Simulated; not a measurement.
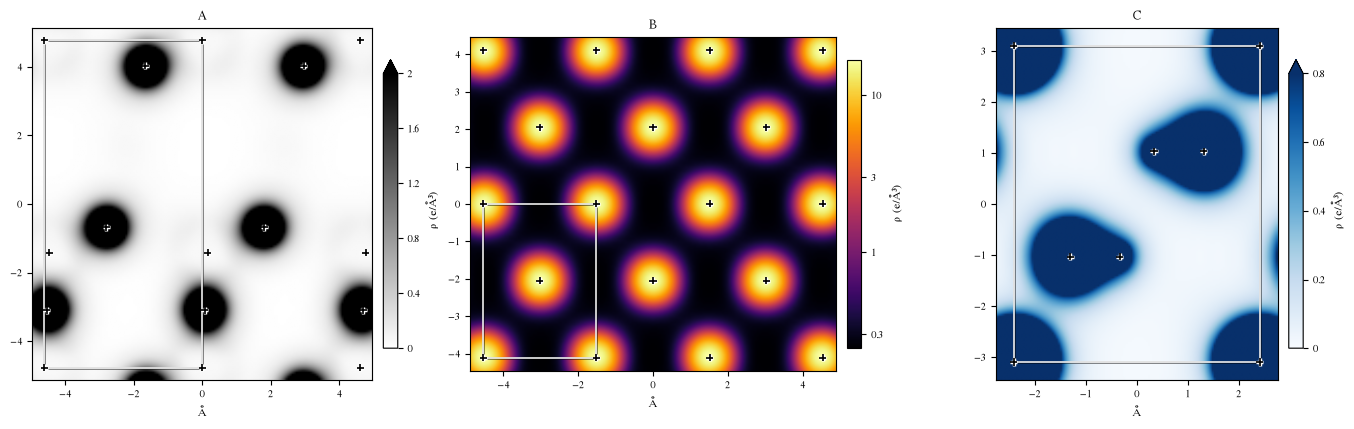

The valence pseudo-density of 3 systems, each on a plane through atoms (crosses mark nuclei in the plane).

Method: Kohn-Sham DFT of a periodic cell, PBE, built-in PAW.

System 1: V, the (11̄0) plane of the conventional cell. Space group I4/mmm; computed pressure about 10 GPa in this cell; the program warned that a starting moment wasn't kept; spin-polarised, but the moments vanished.

```
V
1.0
     2.90755    0.00000    0.00000
     0.00000    2.90755    0.00000
     0.00000    0.00000    3.02870
V
2
Direct
  0.00000 0.00000 0.00000
  0.50000 0.50000 0.50000
```

System 2: Al$_{2}$O$_{3}$, the (001) plane of the conventional cell. Space group Pnnm; a cell that goes back to a database of computed crystals (as listed there, or changed since), not necessarily the ambient phase; computed pressure about 2 GPa in this cell; the program warned that the cutoff is below the recommended one.

```
Al O
1.0
     4.61378    0.00000    0.00000
     0.00000    9.56328    0.00000
     0.00000    0.00000    3.11986
Al O
4 6
Direct
  0.98298 0.82457 0.00000
  0.01702 0.17543 0.00000
  0.48298 0.67543 0.50000
  0.51702 0.32457 0.50000
  0.50000 0.50000 0.50000
  0.12364 0.75305 0.50000
  0.37636 0.25305 0.00000
  0.62364 0.74695 0.00000
  0.00000 0.00000 0.00000
  0.87636 0.24695 0.50000
```

System 3: CdH$_{2}$O$_{2}$, the (110) plane of the conventional cell. Space group P-3m1; a cell that goes back to a database of computed crystals (as listed there, or changed since), not necessarily the ambient phase.

```
Cd O H
1.0
     3.57573    0.00000    0.00000
    -1.78787    3.09668    0.00000
     0.00000    0.00000    4.82334
Cd O H
1 2 2
Direct
  0.00000 0.00000 0.00000
  0.33333 0.66667 0.22867
  0.66667 0.33333 0.77133
  0.33333 0.66667 0.43037
  0.66667 0.33333 0.56963
```

### Match each panel to its system.

Panel A is system 2, Al$_{2}$O$_{3}$: the plane holds Al and O. Al–O (1.68 Å): ρ at the midpoint is about 0.89 e/Å³. Panel B is system 1, V: the plane holds V. V–V (2.55 Å): the density is about 0.31 e/Å³ at the midpoint. Panel C is system 3, CdH$_{2}$O$_{2}$: the plane holds Cd, O and H. O–H (0.97 Å): ρ is about 3.7 e/Å³ halfway.

Wall time of the runs: PBE single point (2 runs), 1.5 to 1.7 s each on 2 to 4 threads; PBE cell relaxation (5 atoms), 14 s on 2 threads. They ran on Arm Neoverse V2. Launch command of the longest: `dft run input.yaml --threads 2 --pin off --max-ram 5632MiB --backend cpu --events-out ev --progress --plain --runs-dir out`. Each time covers all that its run computed. The hosts were shared, so the times are rough. The program was a development build.
